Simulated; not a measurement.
## Geometry relaxation, with input and output: In16Sb15Te (part 1 of 3)

The run: geometry relaxation of In16Sb15Te (defect cell, 32 atoms in the cell). Method and program: DFT PBE, scalar-relativistic, plane waves, PAW, no spin polarisation.

The structure derives from a Materials Project entry. It belongs to a series of runs on one base structure; here: Te on a Sb site (d), charge +0, atoms relaxed at the host's cell.

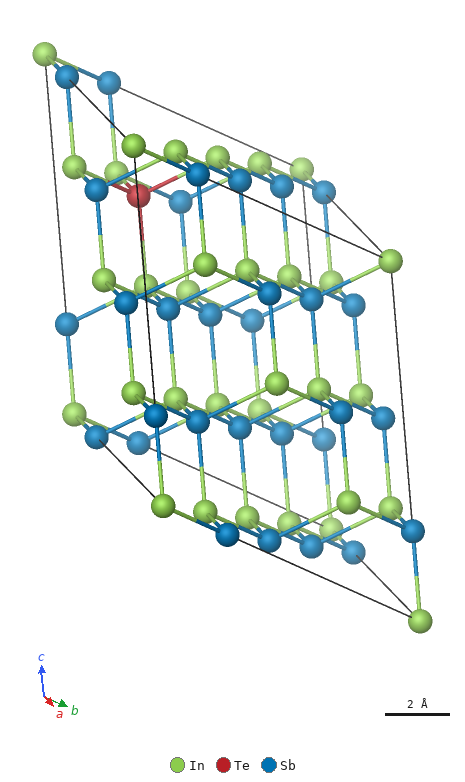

Figure 1. The starting structure (ball-and-stick view of the cell of the calculation, seen slightly off an axis). An atom can appear more than once, as a periodic image. Near neighbours in the periodic cell (some may lie outside the picture): In has 3 Sb at 2.87 Å and 1 Te at 2.87 Å; In has 4 Sb at 2.87 Å; Te has 4 In at 2.87 Å; Sb has 4 In at 2.87 Å.

### Input file
```yaml
crystal:
  lattice:
    - [-6.6332214156, 6.6332214156, -6.6332214156]
    - [6.6332214156, 6.6332214156, 6.6332214156]
    - [6.6332214156, -6.6332214156, -6.6332214156]
  atoms:
    - { symbol: In, position: [0.25, 0.0, 0.75] }
    - { symbol: In, position: [0.0, 0.25, 0.75] }
    - { symbol: In, position: [0.5, 0.0, 0.5] }
    - { symbol: In, position: [0.75, 0.5, 0.75] }
    - { symbol: In, position: [0.25, 0.25, 0.5] }
    - { symbol: In, position: [0.5, 0.75, 0.75] }
    - { symbol: In, position: [0.0, 0.5, 0.5] }
    - { symbol: In, position: [0.75, 0.0, 0.25] }
    - { symbol: In, position: [0.5, 0.25, 0.25] }
    - { symbol: In, position: [0.75, 0.75, 0.5] }
    - { symbol: In, position: [0.0, 0.0, 0.0] }
    - { symbol: In, position: [0.25, 0.5, 0.25] }
    - { symbol: In, position: [0.0, 0.75, 0.25] }
    - { symbol: In, position: [0.75, 0.25, 0.0] }
    - { symbol: In, position: [0.5, 0.5, 0.0] }
    - { symbol: In, position: [0.25, 0.75, 0.0] }
    - { symbol: Te, position: [0.25, 0.25, 0.75] }
    - { symbol: Sb, position: [0.0, 0.5, 0.75] }
    - { symbol: Sb, position: [0.5, 0.25, 0.5] }
    - { symbol: Sb, position: [0.75, 0.75, 0.75] }
    - { symbol: Sb, position: [0.25, 0.5, 0.5] }
    - { symbol: Sb, position: [0.5, 0.0, 0.75] }
    - { symbol: Sb, position: [0.0, 0.75, 0.5] }
    - { symbol: Sb, position: [0.75, 0.25, 0.25] }
    - { symbol: Sb, position: [0.5, 0.5, 0.25] }
    - { symbol: Sb, position: [0.75, 0.0, 0.5] }
    - { symbol: Sb, position: [0.0, 0.25, 0.0] }
    - { symbol: Sb, position: [0.25, 0.75, 0.25] }
    - { symbol: Sb, position: [0.0, 0.0, 0.25] }
    - { symbol: Sb, position: [0.75, 0.5, 0.0] }
    - { symbol: Sb, position: [0.5, 0.75, 0.0] }
    - { symbol: Sb, position: [0.25, 0.0, 0.0] }
basis:
  ecutwfc: 420
  xc_grid: 2
kpoints:
  mp_grid: { grid: [3, 3, 3], shift: [0.0, 0.0, 0.0] }
hamiltonian:
  xc: pbe
scf:
  occupations: { method: gaussian, width: 0.1 }
output:
  forces: true
  stress: false
  eigenvalues: true
relax:
  adjacent_minimum: "off"
  f_tol: 0.025
  max_steps: 45
```

Machine: 4 threads of Arm Neoverse V1, 24 GiB of memory available, shared host.

Launched with:
```bash
dft run input.yaml --threads 4 --pin off --max-ram 10240MiB --backend cpu --events-out ev --progress --plain --runs-dir out
```

### The program's output
```
Engine: dft, aarch64-unknown-linux-gnu
Pseudopotentials: kind: paw
Pseudopotential: In, paw, valence charge 13, recommended cutoff 420 eV (normal), In.paw
Pseudopotential: Te, paw, valence charge 16, recommended cutoff 420 eV (normal), Te.paw
Pseudopotential: Sb, paw, valence charge 15, recommended cutoff 420 eV (normal), Sb.paw
Functional definition: PBE
  parameter kappa = 0.804
  parameter beta = 0.06672455060314922
  exchange = pbe_x(kappa = kappa, mu = beta*pi^2/3)
  correlation = pbe_c(beta = beta)
Crystal: 32 atoms, lattice volume = 1167.437 Å³
Basis set: ecut = 420 eV, 22831 PW (Γ), exchange–correlation on 160×160×160 points (8 copies of the dense FFT grid, shifted against one another)
Bands: 270, of which v1, the nominal top of the filled ones, is band 225 counted from 1 (224 counted from 0)
Symmetry: 24 space group operations
Space group: I-43m (ITA 217), of the structure as read, at distance tolerance 1.1e-4 Å
k-points: 4 of 27 (time reversal used)
Non-local potential: In, projectors of the file, l = 0: 2, l = 1: 2, l = 2: 2, l = 3: 2
Non-local potential: Te, projectors of the file, l = 0: 2, l = 1: 2, l = 2: 2, l = 3: 2
Non-local potential: Sb, projectors of the file, l = 0: 2, l = 1: 2, l = 2: 2, l = 3: 2
PAW form: soft (Blöchl's): semilocal exchange-correlation on the pseudo side does not see the compensation charge
PAW one-centre angular grid: In, 590 points (default); XC on 64 Gauss nodes
PAW one-centre angular grid: Te, 590 points (default); XC on 64 Gauss nodes
PAW one-centre angular grid: Sb, 590 points (default); XC on 64 Gauss nodes
Initial density: superposition of atomic densities (neutral atoms: chi_scale 0, normalization atom), corrected by the library's trained network
Initial wavefunctions: pseudopotential atomic-orbital guess
Functional: x = pbe(κ = 0.804, μ = 0.2195149727645171), c = pbe(β = 0.06672455060314922)
SCF iter   1: F=—  HF=-193816.804547 eV  |F-HF|=—  |Δ(HF+E_count)|=         —  Δρ=1.89e-3  dr2=1.06e-1  ethr=1.77e-3  ⟨swp⟩=6.0  Hψ=4066  notcnv=0  defer=2
preconditioner: auto → LDOS  [insulator: Δε(μ)=0.264 eV  Ē_g=13.005 eV  σ=0.100 eV  W_gap=0.51  n_scr=248 (ndim 8)  ℏωp=18.5 eV  f_vac=0.128  D(μ)=5.61/eV (n_scr^D=12)  ε∞_Penn≈3.0  β→1.0]
SCF iter   2: F=—  HF=-193816.768042 eV  |F-HF|=—  |Δ(HF+E_count)|=   3.65e-2  Δρ=1.56e-3  dr2=4.11e-2  ethr=2.37e-5  ⟨swp⟩=2.0  Hψ=1858  notcnv=0  defer=92
SCF iter   3: F=—  HF=-193816.753481 eV  |F-HF|=—  |Δ(HF+E_count)|=   1.46e-2  Δρ=3.92e-4  dr2=2.55e-3  ethr=9.16e-6  ⟨swp⟩=2.0  Hψ=1514  notcnv=0  defer=92
SCF iter   4: F=—  HF=-193816.753502 eV  |F-HF|=—  |Δ(HF+E_count)|=   2.01e-5  Δρ=7.80e-5  dr2=1.50e-4  ethr=5.67e-7  ⟨swp⟩=2.0  Hψ=1514  notcnv=0  defer=92
SCF iter   5: F=—  HF=-193816.753522 eV  |F-HF|=—  |Δ(HF+E_count)|=   2.00e-5  Δρ=2.84e-5  dr2=2.28e-5  ethr=3.35e-8  ⟨swp⟩=2.0  Hψ=1817  notcnv=0  defer=92
SCF iter   6: F=-193816.753528 eV  HF=-193816.753527 eV  |F-HF|=6.61e-7  |Δ(HF+E_count)|=   5.72e-6  Δρ=8.36e-6  dr2=1.38e-6  ethr=3.48e-9  ⟨swp⟩=11.5  Hψ=5313  notcnv=0
SCF 1 converged in 6 iterations: F = -193816.753528 eV  dr2 = 1.38e-6
  greatest PAW one-centre occupation: 0.998 electrons in one spin orbital (limit 2), on the Te atom at site 16 (counted from 0), in its partial waves of l = 2
relax step   1: F+E_penalty+E_count = -193816.75352794 eV  Δ(F+E_penalty+E_count) = +0.000e0 eV  max|allowed force component| = 3.415e-1 eV/Å  Δτ_max = 0.0000 Å  (6 SCF iters, dr2 threshold 1.56e-5 eV, accepted)
Initial density: handed on by an earlier stage of this run
Initial wavefunctions: those handed on with the density
iter 1 solved again at ethr=4.22e-5 eV; its pass at ethr=3.10e-3 eV (dr2=1.89e-1 eV) is discarded
SCF iter   1: F=—  HF=-193816.841284 eV  |F-HF|=—  |Δ(HF+E_count)|=         —  Δρ=4.19e-3  dr2=1.91e-1  ethr=4.22e-5  ⟨swp⟩=2.0  Hψ=3736  notcnv=0  defer=131
preconditioner: auto → LDOS  [insulator: Δε(μ)=0.275 eV  Ē_g=12.986 eV  σ=0.100 eV  W_gap=0.57  n_scr=248 (ndim 8)  ℏωp=18.5 eV  f_vac=0.119  D(μ)=6.24/eV (n_scr^D=18)  ε∞_Penn≈3.0  β→1.0]
SCF iter   2: F=—  HF=-193816.810674 eV  |F-HF|=—  |Δ(HF+E_count)|=   3.06e-2  Δρ=2.09e-3  dr2=6.65e-2  ethr=4.22e-5  ⟨swp⟩=2.0  Hψ=1536  notcnv=0  defer=131
SCF iter   3: F=—  HF=-193816.790035 eV  |F-HF|=—  |Δ(HF+E_count)|=   2.06e-2  Δρ=7.59e-4  dr2=1.26e-2  ethr=1.48e-5  ⟨swp⟩=2.0  Hψ=1817  notcnv=0  defer=131
SCF iter   4: F=—  HF=-193816.786403 eV  |F-HF|=—  |Δ(HF+E_count)|=   3.63e-3  Δρ=1.45e-4  dr2=2.73e-4  ethr=2.81e-6  ⟨swp⟩=2.0  Hψ=1514  notcnv=0  defer=131
SCF iter   5: F=—  HF=-193816.786934 eV  |F-HF|=—  |Δ(HF+E_count)|=   5.31e-4  Δρ=5.65e-5  dr2=8.29e-5  ethr=6.08e-8  ⟨swp⟩=2.0  Hψ=1660  notcnv=0  defer=137
SCF iter   6: F=-193816.786917 eV  HF=-193816.786917 eV  |F-HF|=7.21e-7  |Δ(HF+E_count)|=   1.78e-5  Δρ=9.96e-6  dr2=1.01e-6  ethr=1.62e-9  ⟨swp⟩=10.8  Hψ=6316  notcnv=0
SCF 2 converged in 6 iterations: F = -193816.786917 eV  dr2 = 1.01e-6
relax step   2: F+E_penalty+E_count = -193816.78691738 eV  Δ(F+E_penalty+E_count) = -3.339e-2 eV  max|allowed force component| = 2.363e-1 eV/Å  Δτ_max = 0.1949 Å  (6 SCF iters, dr2 threshold 7.29e-6 eV, accepted)
SCF iter   1: F=—  HF=-193816.890384 eV  |F-HF|=—  |Δ(HF+E_count)|=         —  Δρ=2.24e-3  dr2=5.48e-2  ethr=1.16e-4  ⟨swp⟩=4.0  Hψ=2450  notcnv=0  defer=144
preconditioner: auto → LDOS  [insulator: Δε(μ)=0.277 eV  Ē_g=12.992 eV  σ=0.100 eV  W_gap=0.57  n_scr=248 (ndim 8)  ℏωp=18.5 eV  f_vac=0.119  D(μ)=6.18/eV (n_scr^D=18)  ε∞_Penn≈3.0  β→1.0]
SCF iter   2: F=—  HF=-193816.880050 eV  |F-HF|=—  |Δ(HF+E_count)|=   1.03e-2  Δρ=1.11e-3  dr2=1.69e-2  ethr=1.22e-5  ⟨swp⟩=2.0  Hψ=1823  notcnv=0  defer=146
SCF iter   3: F=—  HF=-193816.874508 eV  |F-HF|=—  |Δ(HF+E_count)|=   5.54e-3  Δρ=3.84e-4  dr2=2.98e-3  ethr=3.77e-6  ⟨swp⟩=2.0  Hψ=1817  notcnv=0  defer=146
SCF iter   4: F=—  HF=-193816.874153 eV  |F-HF|=—  |Δ(HF+E_count)|=   3.55e-4  Δρ=8.26e-5  dr2=6.27e-5  ethr=6.63e-7  ⟨swp⟩=2.0  Hψ=1516  notcnv=0  defer=146
SCF iter   5: F=—  HF=-193816.874152 eV  |F-HF|=—  |Δ(HF+E_count)|=   1.52e-6  Δρ=2.11e-5  dr2=7.72e-6  ethr=1.40e-8  ⟨swp⟩=2.0  Hψ=1517  notcnv=0  defer=146
SCF iter   6: F=-193816.874152 eV  HF=-193816.874152 eV  |F-HF|=1.48e-7  |Δ(HF+E_count)|=   7.54e-7  Δρ=5.42e-6  dr2=6.04e-7  ethr=7.78e-10  ⟨swp⟩=12.0  Hψ=4793  notcnv=0
SCF 3 converged in 6 iterations: F = -193816.874152 eV  dr2 = 6.04e-7
relax step   3: F+E_penalty+E_count = -193816.87415219 eV  Δ(F+E_penalty+E_count) = -8.723e-2 eV  max|allowed force component| = 3.358e-2 eV/Å  Δτ_max = 0.1034 Å  (6 SCF iters, dr2 threshold 3.49e-6 eV, accepted)
SCF iter   1: F=—  HF=-193816.875345 eV  |F-HF|=—  |Δ(HF+E_count)|=         —  Δρ=3.88e-4  dr2=1.37e-3  ethr=4.80e-6  ⟨swp⟩=3.0  Hψ=1931  notcnv=0  defer=146
preconditioner: auto → LDOS  [insulator: Δε(μ)=0.271 eV  Ē_g=12.986 eV  σ=0.100 eV  W_gap=0.55  n_scr=248 (ndim 8)  ℏωp=18.5 eV  f_vac=0.120  D(μ)=5.97/eV (n_scr^D=18)  ε∞_Penn≈3.0  β→1.0]
SCF iter   2: F=—  HF=-193816.875292 eV  |F-HF|=—  |Δ(HF+E_count)|=   5.30e-5  Δρ=1.98e-4  dr2=7.00e-4  ethr=3.05e-7  ⟨swp⟩=2.0  Hψ=2123  notcnv=0  defer=146
SCF iter   3: F=—  HF=-193816.875069 eV  |F-HF|=—  |Δ(HF+E_count)|=   2.24e-4  Δρ=6.28e-5  dr2=9.94e-5  ethr=1.56e-7  ⟨swp⟩=2.0  Hψ=1817  notcnv=0  defer=146
SCF iter   4: F=—  HF=-193816.875591 eV  |F-HF|=—  |Δ(HF+E_count)|=   5.22e-4  Δρ=1.64e-5  dr2=3.49e-6  ethr=2.21e-8  ⟨swp⟩=2.0  Hψ=1814  notcnv=0  defer=146
SCF iter   5: F=—  HF=-193816.875590 eV  |F-HF|=—  |Δ(HF+E_count)|=   8.20e-7  Δρ=3.36e-6  dr2=2.19e-7  ethr=7.76e-10  ⟨swp⟩=2.0  Hψ=1517  notcnv=0  defer=146
SCF iter   6: F=-193816.875590 eV  HF=-193816.875590 eV  |F-HF|=1.08e-8  |Δ(HF+E_count)|=   2.95e-8  Δρ=1.13e-6  dr2=2.43e-8  ethr=2.23e-11  ⟨swp⟩=11.0  Hψ=4618  notcnv=0
SCF 4 converged in 6 iterations: F = -193816.875590 eV  dr2 = 2.43e-8
relax step   4: F+E_penalty+E_count = -193816.87558985 eV  Δ(F+E_penalty+E_count) = -1.438e-3 eV  max|allowed force component| = 8.714e-3 eV/Å  Δτ_max = 0.0137 Å  (6 SCF iters, accepted)
```

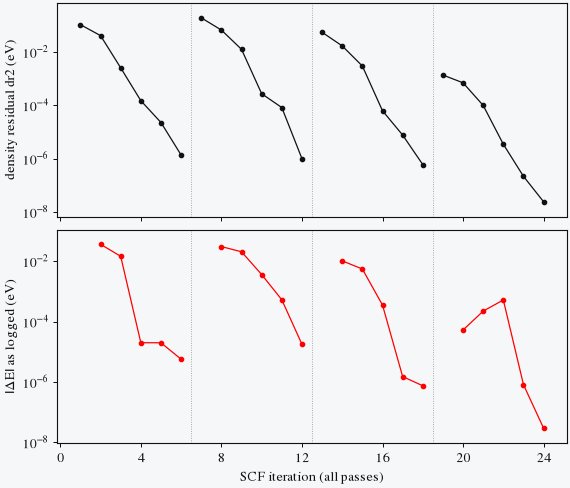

Figure 2. Convergence of the self-consistent field: density residual dr2 and size of the energy change against the SCF iteration. The dotted lines part the SCF passes of the relaxation: geometry steps, rejected trials and re-solves on a re-selected basis. The passes take 6, 6, 6 and 6 iterations.

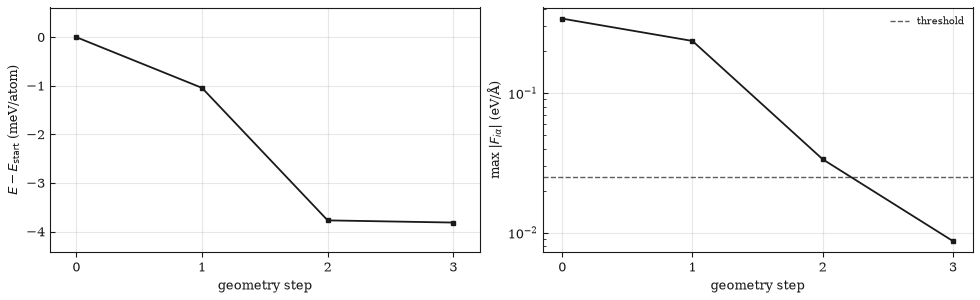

Figure 3. Progress of the relaxation, step by step (the first geometry is step 0 here and step 1 in the log).

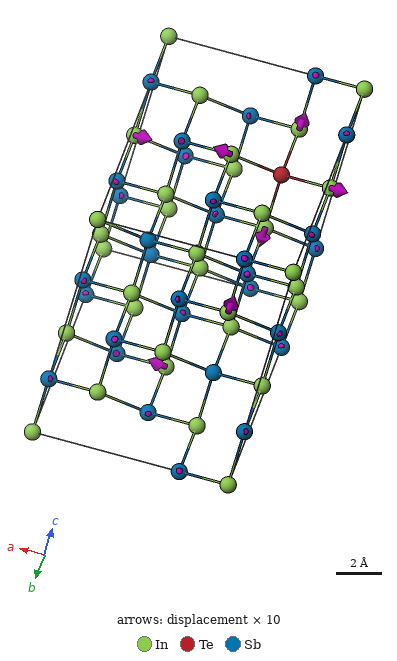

Figure 4. The starting structure with the displacements as pink arrows, magnified 10 times (ball-and-stick view of the cell of the calculation, seen at an oblique angle). Over 3 geometry steps the energy falls by 3.8 meV per atom. The largest force component goes from 0.34 to 0.0087 eV/Å. The largest moves, 0.11 Å, are those of In1, In2, In5 and In15. Largest moves by element: In 0.11 Å, Sb 0.02 Å. Te stays in place. The cell stays as it was. Among the contacts that change: In15–Te17 2.872 → 2.978 Å, In10–Sb20 2.872 → 2.864 Å, In10–Sb23 2.872 → 2.867 Å. Among the angles that change: In2–Sb27–In14 109.5° → 107.0°, Te17–In15–Sb25 109.5° → 107.3°, Sb25–In15–Sb30 109.5° → 111.6°. (Atoms are counted from 1 in the order of the input.)

```
SCF converged after 6 iterations
Free energy (F): -193816.875590 eV
Harris-Foulkes:  -193816.875590 eV  (|F-HF|=1.08e-8)
Internal energy: -193816.845641 eV  (E = F + TS)
E sigma→0 (E₀):  -193816.860615 eV
Entropy (-TS):   -0.029949 eV (-0.936 meV/atom)
Fermi energy:    7.316087 eV
--- Per-component energies (eV) ---
  E_band       = -4570.107013
  E_kinetic    = 7160.557796
  E_local      = -52228.252551  (includes V_loc(G=0)·N_el)
  E_nonlocal   = 11000.830462
  E_hartree    = 22644.786989
  E_xc         = -5636.735514
  E_vxc        = -3124.145302  (∫ρ·V_xc dr)
  E_paw        = -139779.654246  (= ΣΔE_a)
  E_vpaw       = -12668.671584  (= ΣTr[D̂ρ^β])
  E_aug_tail   = 0.000201  (compensation charges beyond the density's cutoff)
  E_ewald      = -36978.378777
  E_smearing   = -0.029949  (= −TS)
  E_closure    = -0.000000  (closes the sum)
  Σ components = -193816.875590   (vs F -193816.875590, Δ=0.00e0)
```

Timing: the PBE relaxation behind this (32 atoms in its input) needed 4.9 min of wall time on 4 threads of Arm Neoverse V1. The machine was shared, so the time is rough. The program was a development build.
